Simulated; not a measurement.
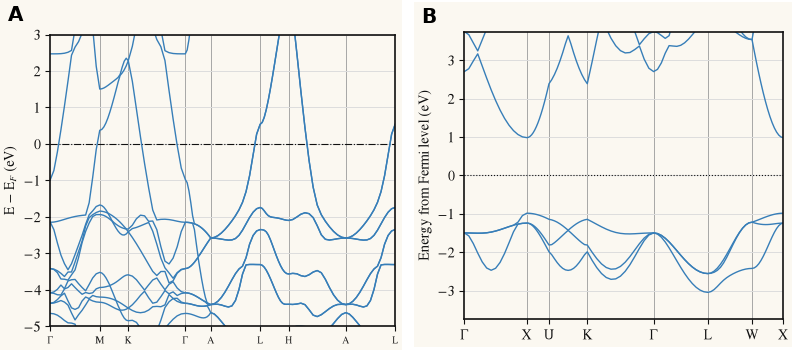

Two computed band structures (energies from the Fermi level, put mid-gap where there is a gap).

### Match each plot to its system.
1. BaO, space group Fm-3m (No. 225), 2 atoms in the cell; PBE, the program
2. Au, space group P6_3/mmc (No. 194), 2 atoms in the cell; PBE, the program

A is 2 (Au: metal, path Γ–M–K–Γ–A–L–H–A–L); B is 1 (BaO: gap 2.0 eV, path Γ–X–U–K–Γ–L–W–X).

Run times: of two timed runs behind this, the shorter took 13 s of wall time and the longer 20 s, on one thread of Arm Neoverse V2 or Intel Xeon Platinum 8488C (Sapphire Rapids). Shared hosts; development build.
